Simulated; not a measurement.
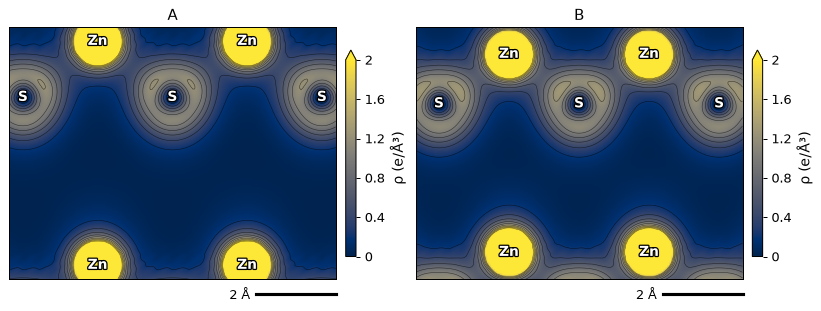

ZnS. The valence pseudo-density of two cells that differ in size and shape, on the (011̄) plane of each (indices in the axes of the calculation cell), at one length scale and on one colour scale: A has 19.7 Å³ an atom and B 15.4.

All numbers below come from an electronic-structure code, DFT PBE, scalar-relativistic, plane waves, PAW.

Core electrons are frozen (PAW), and the valence fields are smoothed inside the atomic spheres.

The larger cell:

```xyz
2
Lattice="0.0000 2.8128 2.4883 2.8128 0.0000 2.4883 2.8128 2.8128 0.0000" Properties=species:S:1:pos:R:3 pbc="T T T"
Zn    0.0000    0.0000    0.0000
S     4.2193    4.2193    3.7324
```

The smaller cell: a = 3.519 Å, b = 3.519 Å, c = 3.519 Å, α = 60.00°, β = 60.00°, γ = 60.00°.

What does the compression do to the bonding and the properties?

From the larger cell to the smaller, the shortest Zn–S contact goes from 2.35 to 2.15 Å, and the density at its midpoint from 0.51 to 0.71 e/Å³; the pressure goes from 1.4 to 34 GPa; the Kohn–Sham gap goes from 1.9 eV to 2.7 eV.

Run times: of two timed runs behind this (PBE single point; inputs of 2 atoms), the shorter needed 2.1 s of wall time and the longer 6.4 s, on one thread of Arm Neoverse V2. The hosts were shared with other jobs. The program was a development build.
